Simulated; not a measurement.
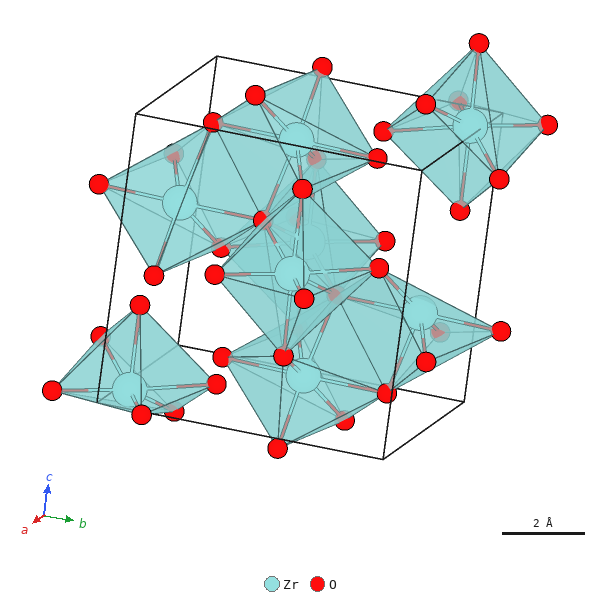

Figure 1. The structure (polyhedral view of the reduced cell, seen slightly off an axis; polyhedra are completed across the faces of the cell).

Zr₈O₁₅ (charge +1): field-gradient calculation (part 1 of 2)

Zr₈O₁₅ (defect cell, 23 atoms in the cell, total charge +1), computed with DFT, PBE, plane waves, PAW, spin-polarised.

The structure derives from an entry of the Crystallography Open Database. Some settings of this run were made unusual or wrong on purpose.

**Input file**
```yaml
crystal:
  lattice:
    - [-0.8477618041, 5.2023, 5.2551587544]
    - [4.3009381959, 0.0, 5.2551587544]
    - [5.1487, 5.2023, 0.0]
  atoms:
    - { symbol: Zr, position: [0.98625, 0.22275, 0.05345], spin: 0.5 }
    - { symbol: Zr, position: [0.48625, 0.72275, 0.55345] }
    - { symbol: Zr, position: [0.05345, 0.23755, 0.48625] }
    - { symbol: Zr, position: [0.55345, 0.73755, 0.98625], spin: 0.5 }
    - { symbol: Zr, position: [0.51375, 0.27725, 0.44655] }
    - { symbol: Zr, position: [0.01375, 0.77725, 0.94655] }
    - { symbol: Zr, position: [0.44655, 0.26245, 0.01375], spin: 0.5 }
    - { symbol: Zr, position: [0.94655, 0.76245, 0.51375] }
    - { symbol: O, position: [0.39305, 0.08615, 0.36285] }
    - { symbol: O, position: [0.89305, 0.58615, 0.86285] }
    - { symbol: O, position: [0.86285, 0.15795, 0.39305] }
    - { symbol: O, position: [0.36285, 0.65795, 0.89305] }
    - { symbol: O, position: [0.10695, 0.41385, 0.13715] }
    - { symbol: O, position: [0.60695, 0.91385, 0.63715] }
    - { symbol: O, position: [0.63715, 0.34205, 0.10695] }
    - { symbol: O, position: [0.13715, 0.84205, 0.60695] }
    - { symbol: O, position: [0.8042, 0.5421, 0.5273] }
    - { symbol: O, position: [0.0273, 0.1264, 0.8042] }
    - { symbol: O, position: [0.5273, 0.6264, 0.3042] }
    - { symbol: O, position: [0.1958, 0.4579, 0.4727] }
    - { symbol: O, position: [0.6958, 0.9579, 0.9727] }
    - { symbol: O, position: [0.4727, 0.3736, 0.6958] }
    - { symbol: O, position: [0.9727, 0.8736, 0.1958] }
magnetization:
  spin_polarized: true
total_charge: 1
kpoints:
  mp_grid: { grid: [3, 3, 3] }
scf:
  occupations: { method: fermi_dirac, width: 0.01 }
  max_iter: 75
hamiltonian:
  xc: pbe
  pseudopotentials: { kind: paw }
output:
  forces: true
  stress: true
  populations: true
  efg:
    quadrupole_moments_barn: { Zr: -0.176, O: -0.02558 }
    contact_densities: true
basis:
  ecutwfc: 30
```

Hardware: 1 thread of an x86-64 CPU, shared host.

Command:
```bash
dft run input.yaml --threads 1 --pin off --max-ram 3072MiB --backend cpu --events-out ev --progress --plain --runs-dir out
```

**The program's output**
```
Warning: basis.ecutwfc = 30 eV is below the records' recommended 420 eV, and the density's cutoff is lower with it unless basis.ecutrho_ratio is high enough to keep the records' density cutoff: compare with a run at a higher cutoff
Zr: output.efg is read without spin–orbit coupling, which moves field gradients at and beside such atoms by some per cent and up to a factor of two; PAW files take it under magnetization.noncollinear and magnetization.spin_orbit
Engine: dft, x86_64-unknown-linux-gnu
Pseudopotentials: kind: paw
Pseudopotential: Zr, paw, valence charge 12, recommended cutoff 420 eV (normal), Zr.paw
Pseudopotential: O, paw, valence charge 6, recommended cutoff 420 eV (normal), O.paw
Functional definition: PBE
  parameter kappa = 0.804
  parameter beta = 0.06672455060314922
  exchange = pbe_x(kappa = kappa, mu = beta*pi^2/3)
  correlation = pbe_c(beta = beta)
Crystal: 23 atoms, lattice volume = 281.520 Å³
Basis set: ecut = 30 eV, 109 PW (Γ), exchange–correlation on 30×30×30 points (8 copies of the dense FFT grid, shifted against one another)
Bands: 99, of which v1, the nominal top of the filled ones, is band 93 counted from 1 (92 counted from 0)
Symmetry: 1 space group operations
Space group: P1 (ITA 1), of the structure as read, at distance tolerance 6.6e-5 Å
Magnetic group: BNS 1.1 (UNI 1), of the structure as read, at distance tolerance 6.6e-5 Å
k-points: 14 of 27 (time reversal used)
Non-local potential: Zr, projectors of the file, l = 0: 3, l = 1: 2, l = 2: 2, l = 3: 2
Non-local potential: O, projectors of the file, l = 0: 2, l = 1: 2, l = 2: 1
PAW form: soft (Blöchl's): semilocal exchange-correlation on the pseudo side does not see the compensation charge
PAW one-centre angular grid: Zr, 590 points (default); XC on 64 Gauss nodes
PAW one-centre angular grid: O, 110 points (default); XC on 64 Gauss nodes
Initial density: superposition of atomic densities (chi_scale 0.1, normalization cell, long waves kept (reshape's long-wave potential 0.10 eV rms))
Starting moments: Σ|m| = 1.5 μB on 3 of 23 sites
Initial wavefunctions: pseudopotential atomic-orbital guess
Functional: x = pbe(κ = 0.804, μ = 0.2195149727645171), c = pbe(β = 0.06672455060314922)
SCF iter   1: F=—  HF=-39310.283796 eV  |F-HF|=—  |Δ(HF+E_count)|=         —  Δρ=4.86e-1 (↑4.86e-1 ↓4.84e-1)  dr2=2.81e3  dr2_m=1.01e-1  M=0.088 μB ∫|m|=0.094 μB  β_m=0.30  ethr=3.10e-3  ⟨swp⟩=1.0  Hψ=2918  notcnv=0
Mixer restart at iter 1: flushing history
preconditioner: auto → none  [metal: Δε(μ)=0.010 eV  Ē_g=15.425 eV  σ=0.010 eV  W_gap=0.23  n_scr=70 (ndim 8)  ℏωp=28.8 eV  f_vac=0.158  D(μ)=6.05/eV (n_scr^D=34)  sad-step TF]
SCF iter   2: F=—  HF=-38723.577678 eV  |F-HF|=—  |Δ(HF+E_count)|=    5.87e2  Δρ=3.97e-1 (↑3.97e-1 ↓3.95e-1)  dr2=1.97e3  dr2_m=4.83e-2  M=0.269 μB ∫|m|=0.271 μB  β_m=0.50  ethr=3.10e-3  ⟨swp⟩=1.0  Hψ=2918  notcnv=0
preconditioner: auto → Kerker (q_TF=auto, 2.544 Å⁻¹)  [metal: Δε(μ)=0.007 eV  Ē_g=11.091 eV  σ=0.010 eV  W_gap=0.18  n_scr=70 (ndim 8)  ℏωp=24.0 eV  f_vac=0.044  D(μ)=9.82/eV (n_scr^D=70)]
spin=Collinear: Kerker preconditioning applied to the charge; magnetization (m = ρ↑ − ρ↓) channel mixes plain (no charge-response kernel on spin).
SCF iter   3: F=—  HF=-37450.588052 eV  |F-HF|=—  |Δ(HF+E_count)|=    1.27e3  Δρ=1.10e-1 (↑1.09e-1 ↓1.10e-1)  dr2=2.42e2  dr2_m=2.23e-3  M=0.248 μB ∫|m|=0.260 μB  β_m=0.82  ethr=3.10e-3  ⟨swp⟩=1.3  Hψ=4636  notcnv=0
SCF iter   4: F=—  HF=-37280.699040 eV  |F-HF|=—  |Δ(HF+E_count)|=    1.70e2  Δρ=2.69e-2 (↑2.68e-2 ↓2.69e-2)  dr2=1.95e1  dr2_m=1.57e-3  M=0.112 μB ∫|m|=0.129 μB  β_m=0.91  ethr=3.10e-3  ⟨swp⟩=1.0  Hψ=2918  notcnv=0
SCF iter   5: F=—  HF=-37269.255157 eV  |F-HF|=—  |Δ(HF+E_count)|=    1.14e1  Δρ=9.63e-3 (↑9.61e-3 ↓9.63e-3)  dr2=3.38e0  dr2_m=2.58e-4  M=0.050 μB ∫|m|=0.074 μB  β_m=0.96  ethr=3.10e-3  ⟨swp⟩=1.0  Hψ=2918  notcnv=0
SCF iter   6: F=—  HF=-37267.499823 eV  |F-HF|=—  |Δ(HF+E_count)|=    1.76e0  Δρ=3.54e-3 (↑3.54e-3 ↓3.52e-3)  dr2=5.37e-1  dr2_m=3.42e-5  M=0.042 μB ∫|m|=0.067 μB  β_m=0.98  ethr=1.82e-3  ⟨swp⟩=1.2  Hψ=2927  notcnv=0
SCF iter   7: F=—  HF=-37267.167500 eV  |F-HF|=—  |Δ(HF+E_count)|=   3.32e-1  Δρ=1.45e-3 (↑1.45e-3 ↓1.45e-3)  dr2=1.00e-1  dr2_m=9.23e-6  M=0.044 μB ∫|m|=0.064 μB  β_m=0.99  ethr=2.90e-4  ⟨swp⟩=1.2  Hψ=3021  notcnv=0  defer=2
preconditioner: auto → Resta (q_TF=auto, 2.544 Å⁻¹)  ε∞=3.3  [insulator: Δε(μ)=0.027 eV  Ē_g=10.717 eV  σ=0.010 eV  W_gap=0.59  n_scr=70 (ndim 8)  ℏωp=16.4 eV  f_vac=0.000  D(μ)=2.56/eV (n_scr^D=14)  ε∞_Penn≈3.3]
spin=Collinear: Resta preconditioning applied to the charge; magnetization (m = ρ↑ − ρ↓) channel mixes plain (no charge-response kernel on spin).
SCF iter   8: F=—  HF=-37267.102404 eV  |F-HF|=—  |Δ(HF+E_count)|=   6.51e-2  Δρ=6.16e-4 (↑6.16e-4 ↓6.05e-4)  dr2=1.47e-2  dr2_m=5.02e-6  M=0.053 μB ∫|m|=0.068 μB  β_m=0.99  ethr=5.41e-5  ⟨swp⟩=1.9  Hψ=3511  notcnv=0  defer=20
SCF iter   9: F=—  HF=-37267.095703 eV  |F-HF|=—  |Δ(HF+E_count)|=   6.70e-3  Δρ=2.18e-4 (↑2.18e-4 ↓2.06e-4)  dr2=1.47e-3  dr2_m=2.45e-6  M=0.057 μB ∫|m|=0.071 μB  β_m=1.00  ethr=7.92e-6  ⟨swp⟩=1.9  Hψ=4035  notcnv=0  defer=25
SCF iter  10: F=—  HF=-37267.095125 eV  |F-HF|=—  |Δ(HF+E_count)|=   5.79e-4  Δρ=9.21e-5 (↑8.65e-5 ↓9.21e-5)  dr2=2.74e-4  dr2_m=1.07e-6  M=0.062 μB ∫|m|=0.075 μB  β_m=1.00  ethr=7.92e-7  ⟨swp⟩=1.9  Hψ=3656  notcnv=0  defer=25
SCF iter  11: F=—  HF=-37267.095030 eV  |F-HF|=—  |Δ(HF+E_count)|=   9.49e-5  Δρ=2.69e-5 (↑2.69e-5 ↓2.34e-5)  dr2=2.19e-5  dr2_m=1.61e-7  M=0.063 μB ∫|m|=0.076 μB  β_m=1.00  ethr=1.48e-7  ⟨swp⟩=1.9  Hψ=3244  notcnv=0  defer=25
SCF iter  12: F=—  HF=-37265.071688 eV  |F-HF|=—  |Δ(HF+E_count)|=    2.02e0  Δρ=1.37e-3 (↑1.37e-3 ↓1.27e-3)  dr2=5.18e-2  dr2_m=1.22e-4  M=0.027 μB ∫|m|=0.034 μB  β_m=1.00  ethr=1.18e-8  ⟨swp⟩=4.3  Hψ=11196  notcnv=0  defer=29
SCF iter  13: F=—  HF=-37265.071682 eV  |F-HF|=—  |Δ(HF+E_count)|=   6.49e-6  Δρ=1.37e-3 (↑1.37e-3 ↓1.27e-3)  dr2=5.17e-2  dr2_m=1.22e-4  M=0.027 μB ∫|m|=0.034 μB  β_m=0.94  ethr=1.18e-8  ⟨swp⟩=1.0  Hψ=2847  notcnv=0  defer=20
SCF iter  14: F=—  HF=-37265.071681 eV  |F-HF|=—  |Δ(HF+E_count)|=   6.72e-7  Δρ=1.37e-3 (↑1.37e-3 ↓1.27e-3)  dr2=5.19e-2  dr2_m=1.22e-4  M=0.028 μB ∫|m|=0.034 μB  β_m=0.55  ethr=1.18e-8  ⟨swp⟩=1.5  Hψ=2818  notcnv=0  defer=20
SCF iter  15: F=—  HF=-37265.071651 eV  |F-HF|=—  |Δ(HF+E_count)|=   3.00e-5  Δρ=1.37e-3 (↑1.37e-3 ↓1.27e-3)  dr2=5.18e-2  dr2_m=1.22e-4  M=0.028 μB ∫|m|=0.034 μB  β_m=0.33  ethr=1.18e-8  ⟨swp⟩=1.0  Hψ=2772  notcnv=0  defer=20
SCF iter  16: F=—  HF=-37265.071672 eV  |F-HF|=—  |Δ(HF+E_count)|=   2.13e-5  Δρ=1.37e-3 (↑1.37e-3 ↓1.27e-3)  dr2=5.19e-2  dr2_m=1.22e-4  M=0.028 μB ∫|m|=0.034 μB  β_m=0.19  ethr=1.18e-8  ⟨swp⟩=1.0  Hψ=2772  notcnv=0  defer=20
SCF iter  17: F=—  HF=-37265.071651 eV  |F-HF|=—  |Δ(HF+E_count)|=   2.09e-5  Δρ=1.37e-3 (↑1.37e-3 ↓1.27e-3)  dr2=5.18e-2  dr2_m=1.22e-4  M=0.028 μB ∫|m|=0.034 μB  β_m=0.11  ethr=1.18e-8  ⟨swp⟩=1.0  Hψ=2772  notcnv=0  defer=20
SCF iter  18: F=—  HF=-37265.071658 eV  |F-HF|=—  |Δ(HF+E_count)|=   6.26e-6  Δρ=1.37e-3 (↑1.37e-3 ↓1.27e-3)  dr2=5.18e-2  dr2_m=1.22e-4  M=0.028 μB ∫|m|=0.034 μB  β_m=0.06  ethr=1.18e-8  ⟨swp⟩=1.0  Hψ=2772  notcnv=0  defer=20
SCF iter  19: F=—  HF=-37265.071659 eV  |F-HF|=—  |Δ(HF+E_count)|=   1.55e-6  Δρ=1.37e-3 (↑1.37e-3 ↓1.27e-3)  dr2=5.18e-2  dr2_m=1.22e-4  M=0.028 μB ∫|m|=0.034 μB  β_m=0.00  ethr=1.18e-8  ⟨swp⟩=1.0  Hψ=2772  notcnv=0  defer=20
SCF iter  20: F=—  HF=-37265.070789 eV  |F-HF|=—  |Δ(HF+E_count)|=   8.71e-4  Δρ=1.33e-3 (↑1.33e-3 ↓1.24e-3)  dr2=4.84e-2  dr2_m=1.18e-4  M=0.030 μB ∫|m|=0.037 μB  β_m=0.01  ethr=1.18e-8  ⟨swp⟩=2.0  Hψ=3901  notcnv=0  defer=20
SCF iter  21: F=—  HF=-37265.068558 eV  |F-HF|=—  |Δ(HF+E_count)|=   2.23e-3  Δρ=1.24e-3 (↑1.24e-3 ↓1.15e-3)  dr2=4.02e-2  dr2_m=9.71e-5  M=0.033 μB ∫|m|=0.040 μB  β_m=0.10  ethr=1.18e-8  ⟨swp⟩=2.6  Hψ=4642  notcnv=0  defer=20
SCF iter  22: F=—  HF=-37265.065306 eV  |F-HF|=—  |Δ(HF+E_count)|=   3.25e-3  Δρ=1.08e-3 (↑1.08e-3 ↓1.01e-3)  dr2=3.00e-2  dr2_m=7.50e-5  M=0.033 μB ∫|m|=0.040 μB  β_m=0.26  ethr=1.18e-8  ⟨swp⟩=2.6  Hψ=4902  notcnv=0  defer=24
SCF iter  23: F=—  HF=-37265.059681 eV  |F-HF|=—  |Δ(HF+E_count)|=   5.62e-3  Δρ=7.48e-4 (↑7.48e-4 ↓6.99e-4)  dr2=1.39e-2  dr2_m=3.70e-5  M=0.031 μB ∫|m|=0.035 μB  β_m=0.82  ethr=1.18e-8  ⟨swp⟩=3.0  Hψ=6309  notcnv=0  defer=28
SCF iter  24: F=—  HF=-37265.054440 eV  |F-HF|=—  |Δ(HF+E_count)|=   5.24e-3  Δρ=5.98e-5 (↑5.68e-5 ↓5.98e-5)  dr2=7.39e-5  dr2_m=1.61e-6  M=0.010 μB ∫|m|=0.010 μB  β_m=0.91  ethr=1.18e-8  ⟨swp⟩=3.5  Hψ=8080  notcnv=0  defer=28
SCF iter  25: F=—  HF=-37265.054403 eV  |F-HF|=—  |Δ(HF+E_count)|=   3.72e-5  Δρ=2.38e-5 (↑2.21e-5 ↓2.38e-5)  dr2=1.25e-5  dr2_m=3.75e-7  M=0.008 μB ∫|m|=0.009 μB  β_m=0.96  ethr=1.18e-8  ⟨swp⟩=1.8  Hψ=3348  notcnv=0  defer=24
SCF iter  26: F=—  HF=-37265.054396 eV  |F-HF|=—  |Δ(HF+E_count)|=   6.91e-6  Δρ=1.22e-5 (↑1.22e-5 ↓7.69e-6)  dr2=1.43e-6  dr2_m=1.78e-7  M=0.006 μB ∫|m|=0.007 μB  β_m=0.95  ethr=6.77e-9  ⟨swp⟩=1.9  Hψ=3282  notcnv=0  defer=24
SCF iter  27: F=—  HF=-37265.054378 eV  |F-HF|=—  |Δ(HF+E_count)|=   1.84e-5  Δρ=6.88e-6 (↑6.86e-6 ↓6.88e-6)  dr2=2.09e-7  dr2_m=1.06e-7  M=0.005 μB ∫|m|=0.005 μB  β_m=0.98  ethr=7.73e-10  ⟨swp⟩=1.9  Hψ=3783  notcnv=0  defer=24
SCF iter  28: F=—  HF=-37265.054378 eV  |F-HF|=—  |Δ(HF+E_count)|=   5.50e-7  Δρ=4.68e-6 (↑4.53e-6 ↓4.68e-6)  dr2=9.31e-9  dr2_m=5.39e-8  M=0.004 μB ∫|m|=0.004 μB  β_m=0.99  ethr=1.13e-10  ⟨swp⟩=1.9  Hψ=3922  notcnv=0  defer=24
SCF iter  29: F=—  HF=-37265.054379 eV  |F-HF|=—  |Δ(HF+E_count)|=   3.69e-7  Δρ=3.19e-6 (↑3.19e-6 ↓3.18e-6)  dr2=1.66e-9  dr2_m=2.60e-8  M=0.003 μB ∫|m|=0.003 μB  β_m=0.99  ethr=5.03e-12  ⟨swp⟩=2.7  Hψ=5323  notcnv=0  defer=24
SCF iter  30: F=—  HF=-37265.054379 eV  |F-HF|=—  |Δ(HF+E_count)|=   3.01e-7  Δρ=1.24e-6 (↑1.16e-6 ↓1.24e-6)  dr2=2.04e-9  dr2_m=3.57e-9  M=0.001 μB ∫|m|=0.001 μB  β_m=1.00  ethr=1.00e-12  ⟨swp⟩=3.2  Hψ=6202  notcnv=0  defer=24
SCF iter  31: F=—  HF=-37265.054379 eV  |F-HF|=—  |Δ(HF+E_count)|=   4.62e-8  Δρ=1.74e-7 (↑1.74e-7 ↓1.60e-7)  dr2=4.34e-10  dr2_m=4.14e-11  M=0.000 μB ∫|m|=0.000 μB  β_m=1.00  ethr=1.00e-12  ⟨swp⟩=2.9  Hψ=5621  notcnv=0  defer=24
SCF iter  32: F=-37265.054379 eV  HF=-37265.054379 eV  |F-HF|=2.91e-11  |Δ(HF+E_count)|=  2.40e-10  Δρ=3.90e-8 (↑3.90e-8 ↓3.75e-8)  dr2=3.26e-11  dr2_m=1.13e-12  M=0.000 μB ∫|m|=0.000 μB  ethr=1.00e-12  ⟨swp⟩=1.0  Hψ=6438  notcnv=0
SCF 1 converged in 32 iterations: F = -37265.054379 eV  dr2 = 3.26e-11
  greatest PAW one-centre occupation: 0.942 electrons in one spin orbital (limit 2), on the Zr atom at site 4 (counted from 0), in its partial waves of l = 0
```

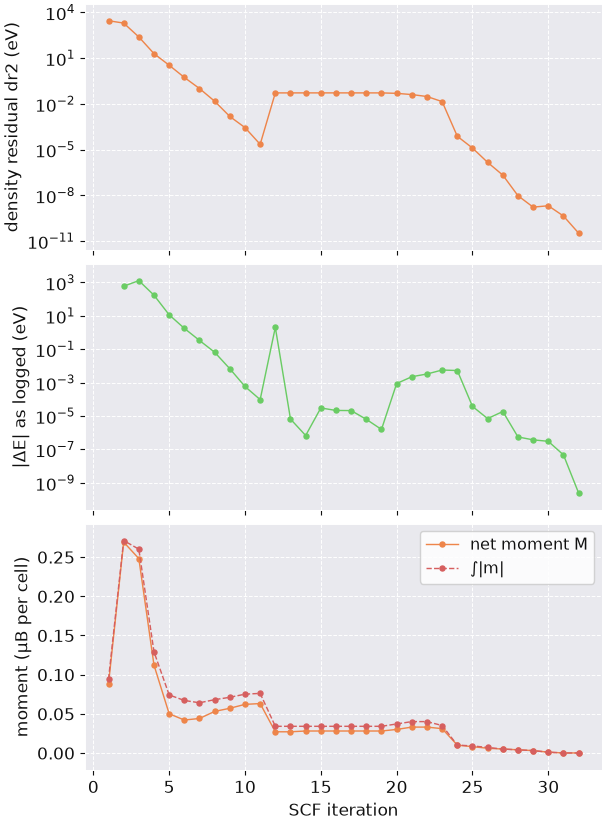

Figure 2. Convergence of the self-consistent field: density residual dr2, size of the energy change and magnetic moment against the SCF iteration. The residual lingers near 0.05 from about step 12 to 23 before it falls again. The net moment goes from 0.1 to 0.0 μB per cell, and ∫|m| falls to zero.

```
WARN: the starting moments were not kept: the SCF closed with an absolute magnetisation of 1.1e-5 μB, where they sum to 1.5 μB in size (3 sites). That is at most 0.1 of that sum. Measured as dr2_m measures the in/out step, that magnetisation stands 8.7e-12 eV from none, at or under the dr2_threshold of 1.0e-7 eV: it is no larger than a step whose dr2_m would equal this threshold. The system may hold no moment; this SCF shows only that its start led to no more than that. To try another start: raise the starting moments (crystal.atoms[].spin, magnetization.per_species, magnetization.initial_magnetization, or on a non-collinear deck that types none of these the spinor_matrix: blocks that start its atoms; where the total moment is fixed, keep their sum and leave initial_magnetization as it is; typed ones take the place of any that the run laid by itself, positive ones on a crystal's lanthanoids without a Hubbard term where scf.initial_density.shell_occupations: [] is typed) or, if the notice of its spin-set hold's release reads "site moments contracting" or "site moments show no strong build", lengthen the hold (scf.mixing.spin_hold: { on: { confirm: 4 } }). Each may lead to a state that holds a moment. A second SCF, from the converged charge density, with the starting moments and any scf.initial_density.shell_occupations laid on it anew, would have followed, and was not run: the deck does not ask for one (magnetization.retry_lost_moments is false, the default). To let it run, set magnetization.retry_lost_moments: true and run the deck again, where that key's refused combinations let it; where memory then withholds it, that run's warning says so.
SCF converged after 32 iterations
Magnetization: 0.0000 μB (92.5000 up, 92.5000 down)
Absolute magnetization: 0.0000 μB (∫|ρ↑−ρ↓|, with the PAW one-centre terms)
Spin contamination: 0.0000 ħ² per cell (⟨S²⟩ above its minimum at these occupations)
Per-site moments (μB) at R_I (Å): [(5.758964104867799e-8, 0.8513094550222682), (8.234260029253778e-9, 0.847398044192347), (4.876641145469096e-9, 0.8473980441923473), (3.677124611936734e-8, 0.8473980441923472), (9.55551656647293e-9, 0.8473980441923472), (1.4370764859714709e-8, 0.8473980441923473), (1.8001222081423856e-8, 0.8473980441923472), (7.132998671880538e-9, 0.8473980441923473), (2.4249283376733618e-8, 0.887830660223284), (3.151601402553795e-8, 0.8878306602232843), (2.9916793400456424e-8, 0.8878306602232844), (4.603880931520389e-8, 0.8878306602232844), (2.132790248780198e-8, 0.8878306602232844), (4.102487800604175e-8, 0.8878306602232844), (1.4478269228057631e-8, 0.8878306602232843), (2.1713653917989642e-8, 0.887830660223284), (3.4188726449082053e-8, 0.847398044192347), (6.709604502553115e-8, 0.8473980441923473), (4.253664431178752e-8, 0.8473980441923472), (6.4719214113018305e-9, 0.8473980441923472), (3.5699138692587585e-8, 0.8473980441923473), (1.8166824413786467e-8, 0.8473980441923472), (7.169036230053693e-8, 0.8473980441923473)]
Free energy (F): -37265.054379 eV
Harris-Foulkes:  -37265.054379 eV  (|F-HF|=2.91e-11)
Internal energy: -37265.053348 eV  (E = F + TS)
E sigma→0 (E₀):  -37265.053864 eV
Entropy (-TS):   -0.001031 eV (-0.045 meV/atom)
Fermi energy:    38.341590 eV
```

Run time: a run of the calculation behind this (23 atoms in its input) needed 41 s of wall time on one thread of Arm Neoverse V1. The machine was shared, so the time is rough. The program was a development build.
